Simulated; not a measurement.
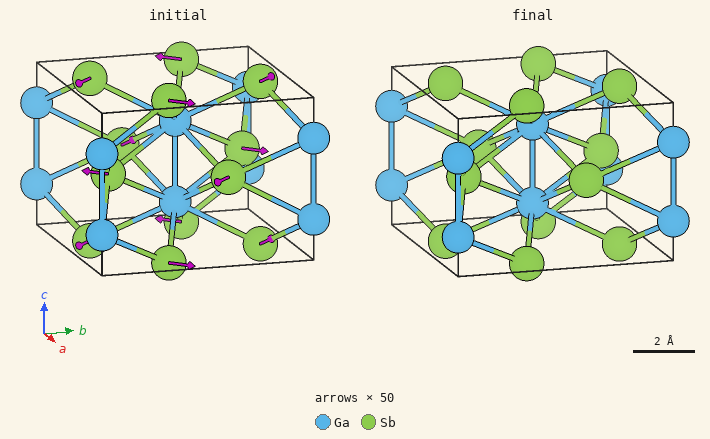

The structure of solid GaSb2 (a generated structure, set up in I4/mcm) before (left) and after (right) a relaxation, at one scale. The purple arrows give the displacements (the part carried along by the change of the cell is left out), magnified 50 times.

The picture is a ball-and-stick view of the conventional cell (2 times the calculation's cell), seen slightly off an axis. Lengths and directions refer to the drawn axes.

Case: V → Ga on all its sites, cell and atoms relaxed.

Theory: DFT PBEsol, scalar-relativistic, plane waves, PAW. Settings: plane-wave cutoff 420 eV; k-point mesh 8 × 8 × 8; occupations gaussian; smearing width 0.1 eV; no spin polarisation; cell and atoms relaxed; force threshold 0.01 eV/Å; at most 60 steps.

Q: Describe what moved and what it gained.

A: Over 4 accepted moves (6 points after the start) the energy falls by 6.1 meV per atom. The largest force component goes from 0.02 to 0.0048 eV/Å. Pressure: 0.02 GPa at the start and 0.01 GPa at the end. The line search rejected the trial step at point 2 of the run, counted from 0. The SCF was repeated once at an unchanged geometry on a basis and grid sized afresh for the cell, which shifted the energy by less than 0.05 meV per atom at most. The largest moves relative to the cell, 0.020 Å, are those of Sb atoms. Ga stays in place. The volume changes by +0.5 %, with a = b 7.267 → 7.391 Å (+1.7 %), c 5.490 → 5.334 Å (−2.8 %). Near-neighbour distances that change, for instance: Ga–Ga 2.745 → 2.667 Å, Ga–Sb 3.123 → 3.156 Å, Sb–Sb 2.888 → 2.897 Å. The space group stays I4/mcm (No. 140). The run took 2.8 min on 1 thread of Arm Neoverse V2 (shared host), peak memory 0.61 GiB.
